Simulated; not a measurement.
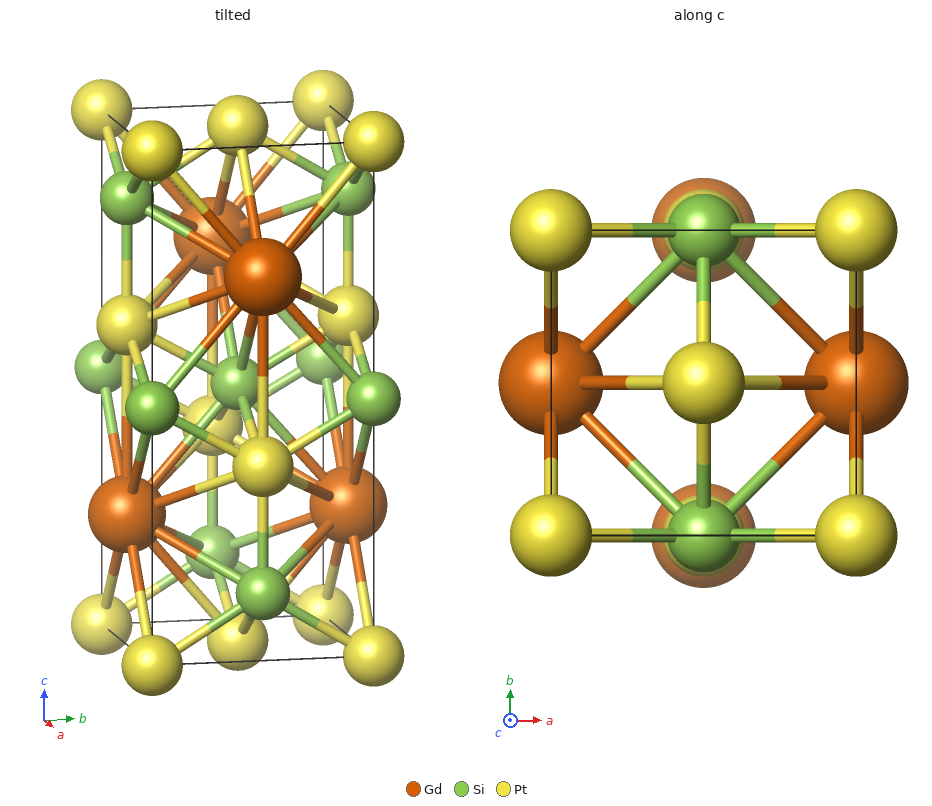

Ball-and-stick drawing of the structure, looking slightly off an axis and along the c axis. The parallelepiped is the conventional unit cell.

GdSi₂Pt₂, space group P4/nmm (No. 129), a = 4.247 Å, b = 4.247 Å, c = 9.789 Å, α = 90.00°, β = 90.00°, γ = 90.00°. The cell started as a structure as deposited in the Crystallography Open Database. Earlier steps of the study may have refined or changed the cell and positions. An electronic-structure calculation with the program was run on it.

This one geometry was computed with an electronic-structure code (DFT, plane waves, PAW) at four levels of theory: PBE+U (U_eff = 6.00 eV on Gd f), PBE+U (U_eff = 3.00 eV on Gd f), PBE+U (U_eff = 7.00 eV on Gd f) and PBE+U with spin-orbit coupling (U_eff = 6.00 eV on Gd f).

Q: How does the band gap change with the level of theory?

A: All levels give a metal.

Q: Collect the results in a table.

A:
| level | cutoff (eV) | k-mesh of the run's cell | gap (eV) | pressure (GPa) | absolute moment (μB/atom) |
| --- | --- | --- | --- | --- | --- |
| PBE+U (U_eff = 6.00 eV on Gd f) | 420 | 6×6×2 | metal | 0.0 | 1.47 |
| PBE+U (U_eff = 3.00 eV on Gd f) | 420 | 6×6×2 | metal | -0.1 | 1.46 |
| PBE+U (U_eff = 7.00 eV on Gd f) | 420 | 6×6×2 | metal | 0.0 | 1.47 |
| PBE+U with spin-orbit coupling (U_eff = 6.00 eV on Gd f) | 420 | 6×6×2 | metal | -0.5 | 1.46 |

Gaps are taken on the k-mesh, the band path or extra points of each run.

Cost: 4 timed runs behind this (inputs of 10 atoms) took 20 s to 2.7 min of wall time each, on 4 threads of AMD EPYC 7R43 (Zen 3). Of these: PBE+U single point (2 runs), 20 to 24 s each; PBE+U single point with spin-orbit coupling, 2.7 min. The times give a sense of scale, and aren't a controlled comparison. The hosts were shared with other jobs. The program was a development build.
